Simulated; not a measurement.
System: KNaCl2.

Space group R-3m. The cell comes from a database of computed structures, not from a measurement.

```xyz
12
Lattice="4.1726 0.0000 0.0000 -2.0863 3.6136 0.0000 0.0000 0.0000 20.8485" Properties=species:S:1:pos:R:3 pbc="T T T"
K     2.0863    1.2045   17.3737
K     0.0000    0.0000   10.4242
K     0.0000    2.4091    3.4748
Na    2.0863    1.2045    6.9494
Na    0.0000    2.4091   13.8990
Na    0.0000    0.0000    0.0000
Cl    0.0000    0.0000   15.4377
Cl    2.0863    1.2045    1.5386
Cl    0.0000    2.4091    8.4880
Cl    2.0863    1.2045   12.3604
Cl    0.0000    2.4091   19.3098
Cl    0.0000    0.0000    5.4108
```

Theory: DFT PBE, scalar-relativistic, plane waves, PAW.

Which states lie at the band edges, or at the Fermi level if it is a metal?

It is gapped, with a Kohn–Sham gap of 5.1 eV on the k-point mesh. The top of the valence band: Cl 3p (over 95 %) by Löwdin projection on a minimal orbital set; in space Cl over 95 %, K little and Na little. The bottom of the conduction band: K 4s (45 %), Na 3s (30 %) and Cl 3s (20 %) by Löwdin projection on a minimal orbital set; in space Cl about 75 %, K about 20 % and Na about 10 %. The two measures disagree here: the projection uses a minimal set of atomic orbitals, while the spatial cells share out diffuse density by volume.

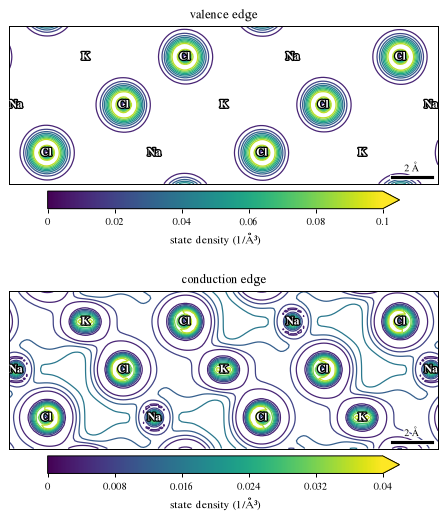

Computed densities of these states (windows −0.6 to 0.0 eV and +5.1 to +5.7 eV about the valence-band maximum) on the (110) plane of the conventional cell.

Core electrons are frozen (PAW), so the fields are smoothed inside the atomic spheres.

Cost of the run: 22 s on 1 thread of Arm Neoverse V1, on a shared host, peak memory 0.56 GiB.
